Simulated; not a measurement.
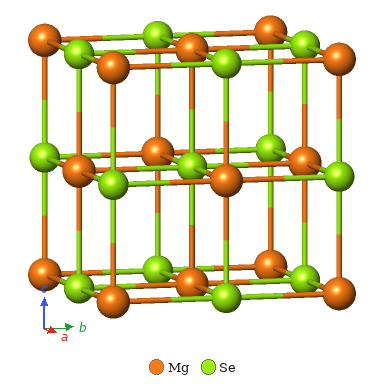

System: MgSe, space group Fm-3m (No. 225). The picture shows the conventional cell.

Structure:
```cif
data_structure
_symmetry_space_group_name_H-M 'P 1'
_symmetry_Int_Tables_number 1
_cell_length_a 3.8544
_cell_length_b 3.8544
_cell_length_c 3.8544
_cell_angle_alpha 60.000
_cell_angle_beta 60.000
_cell_angle_gamma 60.000
_cell_volume 40.49
loop_
_atom_site_label
_atom_site_type_symbol
_atom_site_fract_x
_atom_site_fract_y
_atom_site_fract_z
_atom_site_occupancy
Mg1 Mg 0.00000 0.00000 0.00000 1
Se1 Se 0.50000 0.50000 0.50000 1
```

Method: periodic Kohn-Sham DFT of a crystal at fixed atoms, scaled to the stated factor times the given cell; pressure positive in compression. Level: PBE.

method frozen-core PAW; relativity scalar; k mesh 8×8×8; occupations Fermi–Dirac; smearing width 0.02 eV; wave cutoff 420 eV; PAW set soft_2.

V(given) is 20.25 Å³/atom.

Describe the result: the pressure against V/V(given). The V/V(given) takes the values 0.96, 0.98, 1.00, 1.02, 1.04.

The pressure falls from 5.081 GPa at V/V(given) 0.96 to −0.468 GPa at 1.04, and changes sign near 1.03. The volume at zero pressure from a fit of the pressures is 20.9 Å³/atom. The bulk modulus from that fit is 60.4 GPa.

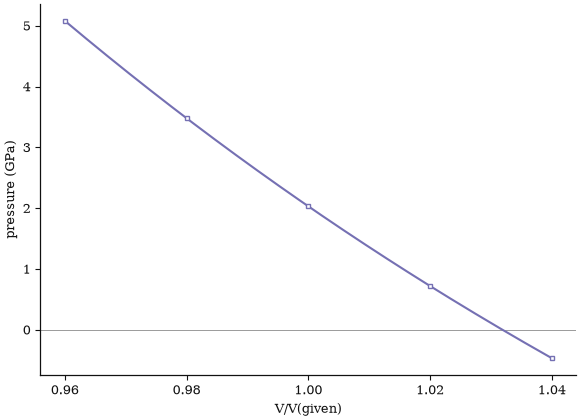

Time and hardware: 5 timed runs behind this (inputs of 2 atoms) took 2.5 to 11 s of wall time each (median 2.6 s), on one thread of Arm Neoverse V1. Launch command: `dft run input.yaml --threads 1 --pin off --max-ram 2048MiB --backend cpu --events-out ev --progress --plain --runs-dir out`. The hosts were shared with other jobs. The program was a development build.
